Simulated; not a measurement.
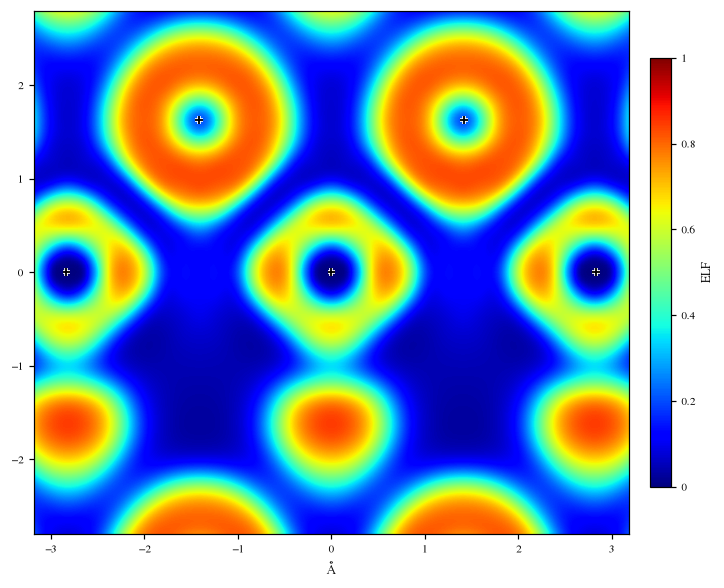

The ELF on a plane through atoms (crosses mark nuclei in the plane).

Method: DFT r2SCAN, scalar-relativistic, plane waves, PAW.

Candidates:
A. TiO, a = 2.82 Å, b = 2.82 Å, c = 2.83 Å, α = 90.00°, β = 90.00°, γ = 120.00°. Space group P-6m2; computed pressure about −5 GPa in this cell; the program warned that a starting moment wasn't kept; spin-polarised, but the moments vanished.
B. GeS, a = 3.83 Å, b = 10.62 Å, c = 3.82 Å, α = 90.00°, β = 90.00°, γ = 90.00°. Space group Cmcm; a structure from a database of computed crystals, not necessarily the ambient phase.
C. InSb, a = 4.68 Å, b = 4.68 Å, c = 7.70 Å, α = 90.00°, β = 90.00°, γ = 120.00°. Space group P6₃mc; a structure from a database of computed crystals, not necessarily the ambient phase.

> Which candidate gave the map?

Candidate A: TiO on the (110) plane of the conventional cell, which holds Ti and O. Ti–O (2.16 Å): the ELF peaks at about 0.80 in the valence shell of O, 0.6 Å from its nucleus, and is about 0.10 at the midpoint; no localised pair shows between them. Ti–Ti (2.83 Å): the ELF is about 0.10 at the midpoint; no shared electron pair shows on this line.

Run times: 3 timed runs behind this (r2SCAN single point; inputs of 2 to 4 atoms) needed 3 to 9.9 min of wall time each, on one thread of AMD EPYC (Zen 3). Launch command: `dft run input.yaml --threads 1 --pin off --max-ram 2560MiB --backend cpu --events-out ev --progress --plain --runs-dir out`. The hosts were shared, so the times are rough. The program was a development build.
